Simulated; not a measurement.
Run report: WO$_{3}$, geometry relaxation

The run: geometry relaxation of WO$_{3}$ (Pm-3m, 4 atoms in the cell). Method and program: DFT PBEsol, scalar-relativistic, plane waves, PAW, no spin polarisation.

The structure derives from a Materials Project entry.

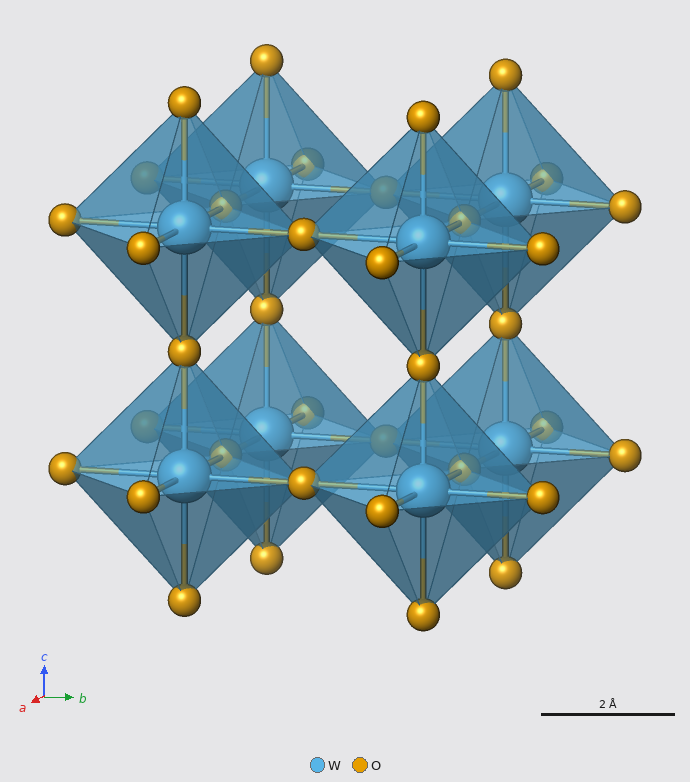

Fig. 1: The structure as given in the input (polyhedral view of the cell of the calculation, seen slightly off an axis; polyhedra are completed across the faces of the cell).

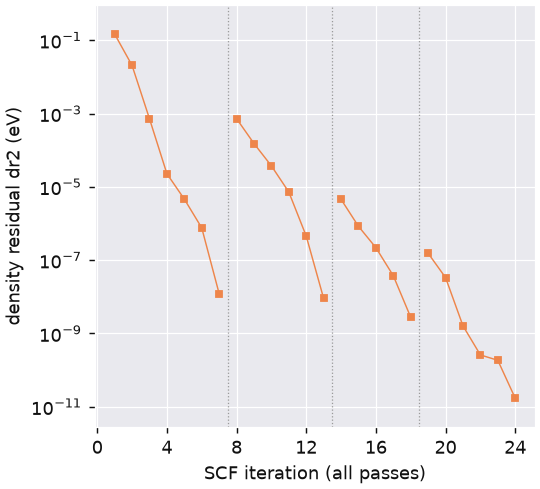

Fig. 2: Convergence of the self-consistent field: density residual dr2 against the SCF iteration. The dotted lines part the SCF passes of the relaxation: geometry steps, rejected trials and re-solves on a re-selected basis. The passes take 7, 6, 5 and 6 iterations.

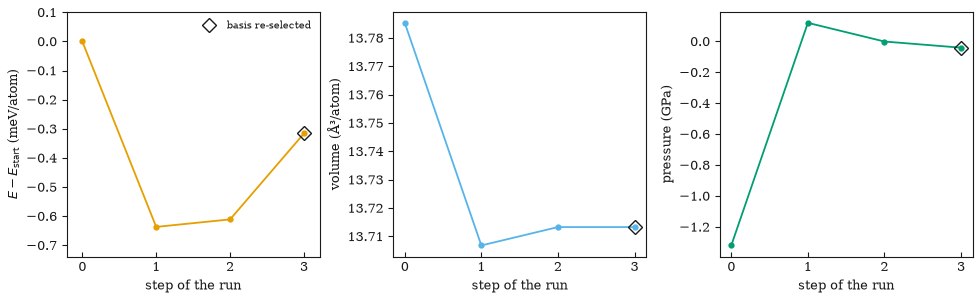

Fig. 3: Progress of the relaxation, step by step (the first geometry is step 0 here and step 1 in the log). After 2 geometry steps the energy has fallen by 0.6 meV per atom. All forces vanish by symmetry, so only the cell relaxes. The pressure goes from −1.32 to −0.04 GPa. No atom moves by more than 0.005 Å relative to the cell. A last SCF at the same geometry on a re-selected plane-wave basis shifts the energy by +0.3 meV per atom.

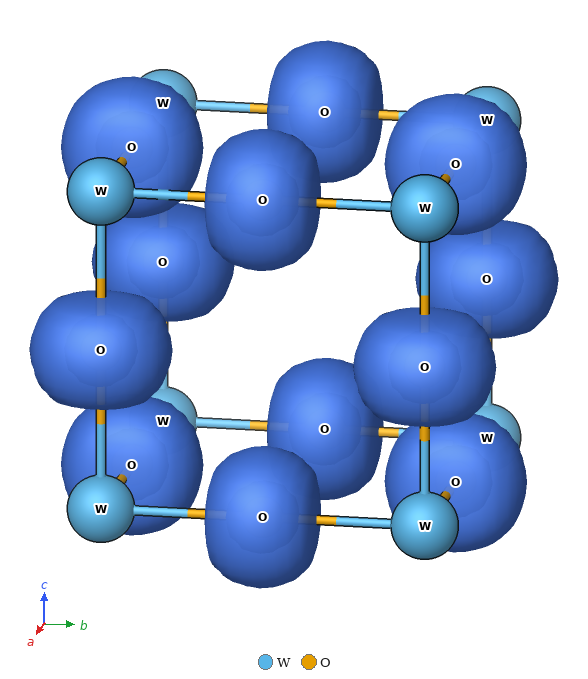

Fig. 4: Isosurface of the electron localisation function at 0.75 (blue), seen slightly off an axis. Only the valence region is drawn (cores and ρ < 0.01 e/Å³ removed). Sticks mark near contacts. The outline is the cell set on symmetry axes. Along the contacts the grid gives the following. W–O (1.90 Å): the ELF peaks at about 0.80 in the valence shell of O, 0.6 Å from its nucleus, and drops to about 0.25 between the two atoms. The plotted fields are those of the smooth pseudo-waves, so they aren't physical inside the PAW spheres.

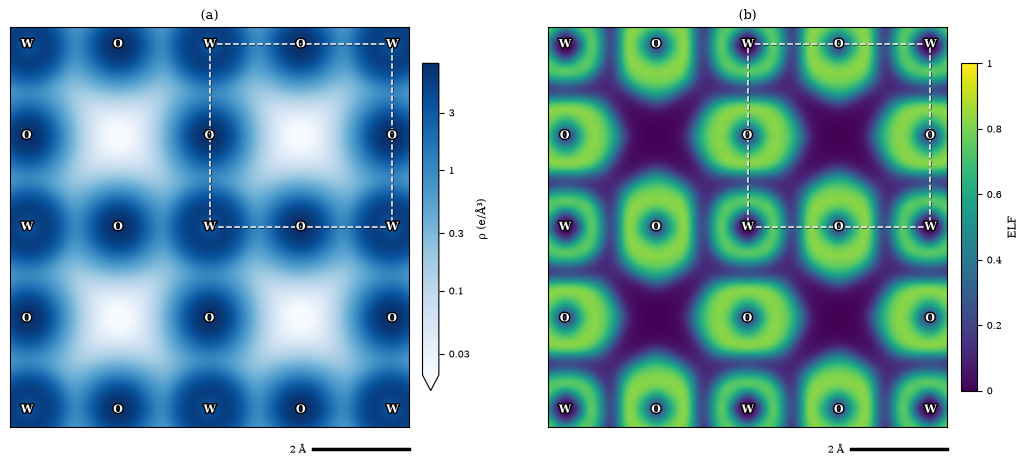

Fig. 5: (a) valence pseudo-density; (b) electron localisation function on the (100) plane of the conventional cell. The plane passes through W and O nuclei. W–O (1.90 Å): ρ at the midpoint is about 1.1 e/Å³; the ELF peaks at about 0.80 in the valence shell of O, 0.6 Å from its nucleus, and drops to about 0.25 between the two atoms. Away from the nuclei the density in this plane falls to 0.02 e/Å³ at its lowest. The strong features right at W lie inside the PAW spheres (semicore, d or f shells) and say nothing about bonding.

The input and output of the run follow.

### Input
```yaml
crystal:
  lattice:
    - [3.80620475, 0.0, 0.0]
    - [0.0, 3.80620475, 0.0]
    - [0.0, 0.0, 3.80620475]
  atoms:
    - { symbol: W, position: [0.0, 0.0, 0.0] }
    - { symbol: O, position: [0.0, 0.0, 0.5] }
    - { symbol: O, position: [0.0, 0.5, 0.0] }
    - { symbol: O, position: [0.5, 0.0, 0.0] }
basis:
  ecutwfc: 420
kpoints:
  mp_grid: { grid: [10, 10, 10] }
hamiltonian:
  xc: pbesol
scf:
  occupations: { method: gaussian, width: 0.02 }
output:
  forces: true
  stress: true
  eigenvalues: true
  write_density: true
  write_potential: true
  elf: true
  volumetric_format: npy
relax:
  adjacent_minimum: "off"
  f_tol: 0.005
  max_steps: 80
  cell: { stress_tol: 0.05 }
```

Launched with:
```bash
dft run input.yaml --threads 1 --pin off --max-ram 2560MiB --backend cpu --events-out ev --progress --plain --runs-dir out
```

### The program's output
```
Engine: dft, aarch64-unknown-linux-gnu
Pseudopotentials: kind: paw
Pseudopotential: W, paw, valence charge 14, recommended cutoff 420 eV (normal), W.paw
Pseudopotential: O, paw, valence charge 6, recommended cutoff 420 eV (normal), O.paw
Functional definition: PBEsol
  exchange = pbesol_x
  correlation = pbesol_c
Crystal: 4 atoms, lattice volume = 55.141 Å³
Basis set: ecut = 420 eV, 1045 PW (Γ), exchange–correlation on 54×54×54 points (8 copies of the dense FFT grid, shifted against one another)
Bands: 20, of which v1, the nominal top of the filled ones, is band 16 counted from 1 (15 counted from 0)
Symmetry: 48 space group operations
Space group: Pm-3m (ITA 221), of the structure as read, at distance tolerance 3.8e-5 Å
k-points: 56 of 1000
Non-local potential: W, projectors of the file, l = 0: 3, l = 1: 2, l = 2: 2, l = 3: 1
Non-local potential: O, projectors of the file, l = 0: 2, l = 1: 2, l = 2: 1
PAW form: soft (Blöchl's): semilocal exchange-correlation on the pseudo side does not see the compensation charge
PAW frozen core: W, regenerated for the run's functional, and the local potential with it (the file was generated under x = pbe(κ = 0.804, μ = 0.2195149727645171), c = pbe(β = 0.06672455060314922))
PAW frozen core: O, regenerated for the run's functional, and the local potential with it (the file was generated under x = pbe(κ = 0.804, μ = 0.2195149727645171), c = pbe(β = 0.06672455060314922))
PAW one-centre angular grid: W, 590 points (default); XC on 64 Gauss nodes
PAW one-centre angular grid: O, 110 points (default); XC on 64 Gauss nodes
Initial density: superposition of atomic densities (neutral atoms: chi_scale 0, normalization atom), corrected by the library's trained network
Initial wavefunctions: pseudopotential atomic-orbital guess
Functional: x = pbesol(κ = 0.804, μ = 0.12345679012345678), c = pbesol(β = 0.046)
SCF iter   1: F=—  HF=-11940.153224 eV  |F-HF|=—  |Δ(HF+E_count)|=         —  Δρ=1.75e-2  dr2=1.47e-1  ethr=1.77e-3  ⟨swp⟩=6.2  Hψ=5667  notcnv=0
preconditioner: auto → Resta (q_TF=auto, 2.492 Å⁻¹)  ε∞=5.8  [insulator: Δε(μ)=0.326 eV  Ē_g=11.161 eV  σ=0.020 eV  W_gap=1.00  n_scr=18 (ndim 8)  ℏωp=24.5 eV  f_vac=0.201  D(μ)=0.00/eV (n_scr^D=0)  ε∞_Penn≈5.8]
SCF iter   2: F=—  HF=-11940.126074 eV  |F-HF|=—  |Δ(HF+E_count)|=   2.72e-2  Δρ=6.36e-3  dr2=2.05e-2  ethr=4.58e-4  ⟨swp⟩=2.3  Hψ=2251  notcnv=0
SCF iter   3: F=—  HF=-11940.122028 eV  |F-HF|=—  |Δ(HF+E_count)|=   4.05e-3  Δρ=1.64e-3  dr2=7.21e-4  ethr=6.41e-5  ⟨swp⟩=2.0  Hψ=1848  notcnv=0
SCF iter   4: F=—  HF=-11940.121978 eV  |F-HF|=—  |Δ(HF+E_count)|=   5.01e-5  Δρ=1.98e-4  dr2=2.28e-5  ethr=2.25e-6  ⟨swp⟩=2.0  Hψ=2191  notcnv=0
SCF iter   5: F=—  HF=-11940.121512 eV  |F-HF|=—  |Δ(HF+E_count)|=   4.66e-4  Δρ=6.64e-5  dr2=4.63e-6  ethr=7.13e-8  ⟨swp⟩=2.9  Hψ=2181  notcnv=0
SCF iter   6: F=—  HF=-11940.121514 eV  |F-HF|=—  |Δ(HF+E_count)|=   2.28e-6  Δρ=2.51e-5  dr2=7.61e-7  ethr=1.45e-8  ⟨swp⟩=2.8  Hψ=2008  notcnv=0
SCF iter   7: F=-11940.121516 eV  HF=-11940.121516 eV  |F-HF|=4.51e-8  |Δ(HF+E_count)|=   1.58e-6  Δρ=5.00e-6  dr2=1.22e-8  ethr=3.13e-10  ⟨swp⟩=7.9  Hψ=8127  notcnv=0
SCF 1 converged in 7 iterations: F = -11940.121516 eV  dr2 = 1.22e-8
  greatest PAW one-centre occupation: 1.000 electrons in one spin orbital (limit 2), on the W atom at site 0 (counted from 0), in its partial waves of l = 0
relax step   1: F+E_penalty+E_count = -11940.12151585 eV  Δ(F+E_penalty+E_count) = +0.000e0 eV  max|allowed force component| = 3.067e-29 eV/Å  Δτ_max = 0.0000 Å  P = -1.320 GPa  Ω = 55.141 Å³  (7 SCF iters, dr2 threshold 1.00e-7 eV, accepted)
Crystal: 4 atoms, lattice volume = 54.827 Å³
Initial density: handed on by an earlier stage of this run
Initial wavefunctions: those handed on with the density
iter 1 solved again at ethr=2.80e-6 eV; its pass at ethr=3.10e-3 eV (dr2=8.94e-4 eV) is discarded
SCF iter   1: F=—  HF=-11940.124750 eV  |F-HF|=—  |Δ(HF+E_count)|=         —  Δρ=1.29e-3  dr2=7.24e-4  ethr=2.80e-6  ⟨swp⟩=2.5  Hψ=7163  notcnv=0
preconditioner: auto → Resta (q_TF=auto, 2.494 Å⁻¹)  ε∞=5.7  [insulator: Δε(μ)=0.592 eV  Ē_g=11.344 eV  σ=0.020 eV  W_gap=1.00  n_scr=18 (ndim 8)  ℏωp=24.6 eV  f_vac=0.192  D(μ)=0.00/eV (n_scr^D=0)  ε∞_Penn≈5.7]
SCF iter   2: F=—  HF=-11940.124576 eV  |F-HF|=—  |Δ(HF+E_count)|=   1.75e-4  Δρ=4.74e-4  dr2=1.52e-4  ethr=2.26e-6  ⟨swp⟩=2.0  Hψ=1777  notcnv=0
SCF iter   3: F=—  HF=-11940.124066 eV  |F-HF|=—  |Δ(HF+E_count)|=   5.09e-4  Δρ=2.28e-4  dr2=3.73e-5  ethr=4.74e-7  ⟨swp⟩=2.0  Hψ=1202  notcnv=0
SCF iter   4: F=—  HF=-11940.124061 eV  |F-HF|=—  |Δ(HF+E_count)|=   5.19e-6  Δρ=8.35e-5  dr2=7.22e-6  ethr=1.17e-7  ⟨swp⟩=2.1  Hψ=1796  notcnv=0
SCF iter   5: F=—  HF=-11940.124063 eV  |F-HF|=—  |Δ(HF+E_count)|=   1.89e-6  Δρ=1.76e-5  dr2=4.54e-7  ethr=2.26e-8  ⟨swp⟩=2.3  Hψ=1728  notcnv=0
SCF iter   6: F=-11940.124064 eV  HF=-11940.124064 eV  |F-HF|=6.20e-8  |Δ(HF+E_count)|=   8.18e-7  Δρ=3.11e-6  dr2=9.02e-9  ethr=1.25e-9  ⟨swp⟩=10.7  Hψ=8316  notcnv=0
SCF 2 converged in 6 iterations: F = -11940.124064 eV  dr2 = 9.02e-9
relax step   2: F+E_penalty+E_count = -11940.12406392 eV  Δ(F+E_penalty+E_count) = -2.548e-3 eV  max|allowed force component| = 8.973e-30 eV/Å  Δτ_max = 0.0000 Å  P = +0.120 GPa  Ω = 54.827 Å³  energy of the carried Pulay correction = +1.364e-3 eV  (6 SCF iters, dr2 threshold 4.00e-7 eV, accepted)
Crystal: 4 atoms, lattice volume = 54.853 Å³
iter 1 solved again at ethr=1.76e-8 eV; its pass at ethr=3.10e-3 eV (dr2=5.64e-6 eV) is discarded
SCF iter   1: F=—  HF=-11940.124446 eV  |F-HF|=—  |Δ(HF+E_count)|=         —  Δρ=1.03e-4  dr2=4.56e-6  ethr=1.76e-8  ⟨swp⟩=3.0  Hψ=6897  notcnv=0
preconditioner: auto → Resta (q_TF=auto, 2.494 Å⁻¹)  ε∞=5.7  [insulator: Δε(μ)=0.581 eV  Ē_g=11.335 eV  σ=0.020 eV  W_gap=1.00  n_scr=18 (ndim 8)  ℏωp=24.6 eV  f_vac=0.200  D(μ)=0.00/eV (n_scr^D=0)  ε∞_Penn≈5.7]
SCF iter   2: F=—  HF=-11940.123961 eV  |F-HF|=—  |Δ(HF+E_count)|=   4.85e-4  Δρ=3.66e-5  dr2=8.36e-7  ethr=1.43e-8  ⟨swp⟩=2.0  Hψ=1821  notcnv=0
SCF iter   3: F=—  HF=-11940.123961 eV  |F-HF|=—  |Δ(HF+E_count)|=   1.57e-7  Δρ=1.90e-5  dr2=2.19e-7  ethr=2.61e-9  ⟨swp⟩=2.0  Hψ=1200  notcnv=0
SCF iter   4: F=—  HF=-11940.123961 eV  |F-HF|=—  |Δ(HF+E_count)|=   4.01e-8  Δρ=6.15e-6  dr2=3.75e-8  ethr=6.84e-10  ⟨swp⟩=2.3  Hψ=1810  notcnv=0
SCF iter   5: F=-11940.123961 eV  HF=-11940.123961 eV  |F-HF|=2.90e-9  |Δ(HF+E_count)|=   2.62e-9  Δρ=1.41e-6  dr2=2.76e-9  ethr=1.12e-10  ⟨swp⟩=8.1  Hψ=6686  notcnv=0
SCF 3 converged in 5 iterations: F = -11940.123961 eV  dr2 = 2.76e-9
relax step   3: F+E_penalty+E_count = -11940.12396053 eV  Δ(F+E_penalty+E_count) = +1.034e-4 eV  max|allowed force component| = 6.738e-31 eV/Å  Δτ_max = 0.0000 Å  P = -0.001 GPa  Ω = 54.853 Å³  energy of the carried Pulay correction = +1.251e-3 eV  (5 SCF iters, dr2 threshold 3.57e-8 eV, accepted)
Initial wavefunctions: pseudopotential atomic-orbital guess (no wavefunctions were taken with the density)
iter 1 solved again at ethr=1.08e-8 eV; its pass at ethr=3.10e-3 eV (dr2=3.46e-6 eV) is discarded
SCF iter   1: F=—  HF=-11940.123263 eV  |F-HF|=—  |Δ(HF+E_count)|=         —  Δρ=4.56e-5  dr2=1.54e-7  ethr=1.08e-8  ⟨swp⟩=4.0  Hψ=9581  notcnv=0
preconditioner: auto → Resta (q_TF=auto, 2.494 Å⁻¹)  ε∞=5.7  [insulator: Δε(μ)=0.581 eV  Ē_g=11.335 eV  σ=0.020 eV  W_gap=1.00  n_scr=18 (ndim 8)  ℏωp=24.6 eV  f_vac=0.197  D(μ)=0.00/eV (n_scr^D=0)  ε∞_Penn≈5.7]
SCF iter   2: F=—  HF=-11940.122780 eV  |F-HF|=—  |Δ(HF+E_count)|=   4.84e-4  Δρ=2.15e-5  dr2=3.34e-8  ethr=4.82e-10  ⟨swp⟩=2.9  Hψ=2093  notcnv=0
SCF iter   3: F=—  HF=-11940.122780 eV  |F-HF|=—  |Δ(HF+E_count)|=   5.63e-8  Δρ=4.07e-6  dr2=1.61e-9  ethr=1.04e-10  ⟨swp⟩=2.1  Hψ=1782  notcnv=0
SCF iter   4: F=—  HF=-11940.122780 eV  |F-HF|=—  |Δ(HF+E_count)|=   3.12e-9  Δρ=9.85e-7  dr2=2.59e-10  ethr=5.03e-12  ⟨swp⟩=2.4  Hψ=1675  notcnv=0
SCF iter   5: F=—  HF=-11940.122780 eV  |F-HF|=—  |Δ(HF+E_count)|=  3.27e-10  Δρ=6.66e-7  dr2=1.85e-10  ethr=1.00e-12  ⟨swp⟩=2.2  Hψ=1819  notcnv=0
SCF iter   6: F=-11940.122780 eV  HF=-11940.122780 eV  |F-HF|=6.37e-11  |Δ(HF+E_count)|=  4.91e-11  Δρ=1.51e-7  dr2=1.71e-11  ethr=1.00e-12  ⟨swp⟩=5.6  Hψ=5870  notcnv=0
SCF 4 converged in 6 iterations: F = -11940.122780 eV  dr2 = 1.71e-11
relax step   4: F+E_penalty+E_count = -11940.12277972 eV  Δ(F+E_penalty+E_count) = +1.181e-3 eV  max|allowed force component| = 2.038e-30 eV/Å  Δτ_max = 0.0000 Å  P = -0.041 GPa  Ω = 54.853 Å³  stress off target by 4.11e-2 GPa  SCF on the basis re-selected at this cell (its energy is not comparable with the rows above)  (6 SCF iters)
basis re-selected at this cell: Δ(F+E_penalty+E_count) = +1.181e-3 eV, ΔP = -0.040 GPa vs the last step (what re-selecting the basis moved, of the pressure what is left beyond the Pulay correction that the steps carried, after the strain that the cell walked since its last selection, with what the two solves' SCF thresholds leave and, on support functions, any second-order correction that the steps lacked; it is no measure of the basis error at this ecutwfc). This SCF's stress stands 4.11e-2 GPa from its target on what of the cell is left free (relax.cell.stress_tol is 5.00e-2 GPa) and its largest allowed force component is 2.04e-30 eV/Å (relax.f_tol is 5.00e-3 eV/Å): within both
SCF converged after 6 iterations
Free energy (F): -11940.122780 eV
Harris-Foulkes:  -11940.122780 eV  (|F-HF|=6.37e-11)
Internal energy: -11940.122780 eV  (E = F + TS)
E sigma→0 (E₀):  -11940.122780 eV
Fermi energy:    6.326303 eV
--- Per-component energies (eV) ---
  E_band       = -351.187237
  E_kinetic    = 968.837022
  E_local      = -2716.593018  (includes V_loc(G=0)·N_el)
  E_nonlocal   = 144.472772
  E_hartree    = 999.377636
  E_xc         = -480.183147
  E_vxc        = -514.140829  (∫ρ·V_xc dr)
  E_paw        = -8891.893311  (= ΣΔE_a)
  E_vpaw       = -232.526013  (= ΣTr[D̂ρ^β])
  E_aug_tail   = 0.007406  (compensation charges beyond the density's cutoff)
  E_ewald      = -1964.475796
  E_core_change = 0.327656  (= ΣΔE_core)
  E_smearing   = -0.000000  (= −TS)
  E_closure    = -0.000000  (closes the sum)
  Σ components = -11940.122780   (vs F -11940.122780, Δ=0.00e0)
--- Forces (eV/Å), atoms counted from 1 ---
  atom   1  W      0.00000000     0.00000000     0.00000000
  atom   2  O      0.00000000    -0.00000000    -0.00000000
  atom   3  O      0.00000000     0.00000000     0.00000000
  atom   4  O     -0.00000000     0.00000000    -0.00000000
  max |Σ_I F_I| component: 1.97e-30 eV/Å
--- Stress (GPa, compression-positive) ---
       -0.041085      -0.000000       0.000000
       -0.000000      -0.041085       0.000000
        0.000000       0.000000      -0.041085
  P = ⅓ Tr σ = -0.0411 GPa (-0.411 kbar)
--- Band table (eV; the first three rows and the last of 56) ---
  k-point 0: bands = ["-68.6533", "-32.8882", "-32.8882", "-32.8882", "-12.3620", "-11.5493", "-11.5493", "2.9238", "2.9238", "2.9238", "4.8464", "4.8464", "4.8464", "4.9963", "4.9963", "4.9963", "6.6170", "6.6170", "6.6170", "11.7246"]
  k-point 1: bands = ["-68.6533", "-32.8956", "-32.8879", "-32.8879", "-12.3102", "-11.5472", "-11.4770", "2.6021", "2.9054", "2.9054", "4.4986", "4.4986", "4.6436", "4.8154", "4.9540", "4.9540", "6.6223", "7.1510", "7.1510", "11.7259"]
  k-point 2: bands = ["-68.6533", "-32.9146", "-32.8870", "-32.8870", "-12.2050", "-11.5416", "-11.2378", "1.6247", "2.8348", "2.8348", "3.9260", "3.9260", "4.1248", "4.7375", "4.9529", "4.9529", "6.6362", "8.1410", "8.1410", "11.7291"]
  k-point 55: bands = ["-68.6527", "-32.9553", "-32.9553", "-32.9553", "-10.2076", "-10.2076", "-10.2076", "-1.1457", "-1.1457", "-0.5952", "0.5745", "0.5745", "0.5745", "6.0354", "6.0354", "6.0354", "11.5792", "11.5792", "11.5792", "15.1382"]
--- Relaxed structure (3 steps of the walk, 3 accepted, 1 SCFs on fresh bases) ---
  F+E_penalty+E_count = -11940.12277972 eV   max|allowed force component| = 2.038e-30 eV/Å   (the final SCF, on the basis selected at the relaxed cell)
  cell:  # Å, volume = 54.8531 Å³
    - [3.7995630207349294, 4.81482486096809e-35, -3.209883240645393e-35]
    - [4.81482486096809e-35, 3.7995630207349294, -1.2839532962581572e-34]
    - [-3.209883240645393e-35, -1.2839532962581572e-34, 3.7995630207349294]
  atoms:
    - { symbol: W, position: [-6.171980096070853e-48, 9.22391207266711e-37, 4.94138146750078e-37] }
    - { symbol: O, position: [-5.931533082872105e-48, -1.317701724673545e-37, 0.5] }
    - { symbol: O, position: [1.257535796098378e-48, 0.5, 1.4165293540167976e-36] }
    - { symbol: O, position: [0.5, 3.953105174001605e-37, -1.6471271558287946e-37] }
```

### Trajectory as extended XYZ (Å, eV, eV/Å), 4 frames, from step=1 to step=4
```
4
Lattice="3.8062 0.0000 0.0000 0.0000 3.8062 0.0000 0.0000 0.0000 3.8062" Properties=species:S:1:pos:R:3:forces:R:3 step=1 energy=-11940.12152 pressure_GPa=-1.32
W     0.0000    0.0000    0.0000    0.0000   0.0000   0.0000
O     0.0000    0.0000    1.9031    0.0000   0.0000   0.0000
O     0.0000    1.9031    0.0000    0.0000   0.0000   0.0000
O     1.9031    0.0000    0.0000    0.0000   0.0000   0.0000
4
Lattice="3.7990 0.0000 0.0000 0.0000 3.7990 0.0000 0.0000 0.0000 3.7990" Properties=species:S:1:pos:R:3:forces:R:3 step=2 energy=-11940.12406 pressure_GPa=0.12
W     0.0000    0.0000    0.0000    0.0000   0.0000   0.0000
O     0.0000    0.0000    1.8995    0.0000   0.0000   0.0000
O     0.0000    1.8995    0.0000    0.0000   0.0000   0.0000
O     1.8995    0.0000    0.0000    0.0000   0.0000   0.0000
4
Lattice="3.7996 0.0000 0.0000 0.0000 3.7996 0.0000 0.0000 0.0000 3.7996" Properties=species:S:1:pos:R:3:forces:R:3 step=3 energy=-11940.12396 pressure_GPa=-0.00
W     0.0000    0.0000    0.0000    0.0000   0.0000   0.0000
O     0.0000    0.0000    1.8998    0.0000   0.0000   0.0000
O     0.0000    1.8998    0.0000    0.0000   0.0000   0.0000
O     1.8998    0.0000    0.0000    0.0000   0.0000   0.0000
4
Lattice="3.7996 0.0000 0.0000 0.0000 3.7996 0.0000 0.0000 0.0000 3.7996" Properties=species:S:1:pos:R:3:forces:R:3 step=4 energy=-11940.12278 pressure_GPa=-0.04
W     0.0000    0.0000    0.0000    0.0000   0.0000   0.0000
O     0.0000    0.0000    1.8998    0.0000   0.0000   0.0000
O     0.0000    1.8998    0.0000    0.0000   0.0000   0.0000
O     1.8998    0.0000    0.0000    0.0000   0.0000   0.0000
```

### Results in brief

- outcome: converged
- space group (tolerance 0.01 Å): Pm-3m (221)
- electrons treated: 32
- free energy: −11940.1228 eV
- Fermi energy: 6.326 eV
- gap on the k-point mesh: 0.58 eV
- pressure: −0.04 GPa
- final volume: 54.85 Å³
- largest force (length of the vector) at the end: under 0.001 eV/Å
- final cell: a = 3.800 Å, b = 3.800 Å, c = 3.800 Å, α = 90.00°, β = 90.00°, γ = 90.00°
- hardware: 1 thread of Arm Neoverse V2, 128 GiB of memory available, shared host
- wall time: 15 s
- peak memory: 0.42 GiB

### Notes

Spin–orbit coupling is left out, which matters for W.
